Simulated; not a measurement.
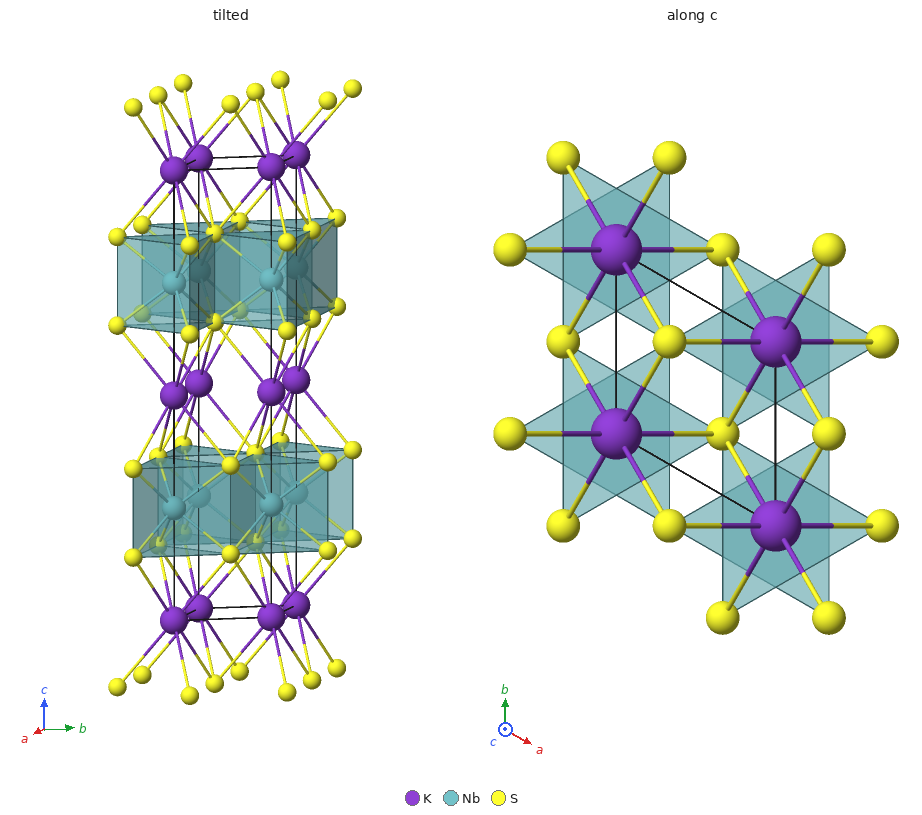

A polyhedral rendering, viewed slightly off an axis and along the c axis. One conventional unit cell is framed, with atoms on its boundary repeated. A few atoms beyond the faces are included.

KNbS2, space group P6_3/mmc (No. 194), a = 3.47 Å, b = 3.47 Å, c = 15.59 Å, α = 90.00°, β = 90.00°, γ = 120.00°.

Computational set-up: unnamed code, DFT PBE, scalar-relativistic, plane waves, PAW, wavefunction cutoff 420 eV, 9×9×2 k-mesh, Gaussian smearing of 0.02 eV, no spin polarisation.

**What is the band gap, if any?**

A semiconductor at this level, with a gap of 0.81 eV on the k-mesh (the true edges may lie between mesh points, so the gap can be somewhat smaller).

Its origin is a structure as deposited in the Crystallography Open Database. It is drawn as it came out of a relaxation with DFT PBE, scalar-relativistic, plane waves, PAW.

Run time: the PBE cell relaxation behind this (8 atoms in its input) took 18 s of wall time on 4 threads (processor not recorded). Launch command: `dft run input.yaml --threads 4 --pin off --max-ram 9216MiB --backend cpu --events-out ev --progress --plain --runs-dir out`. The program was a development build.
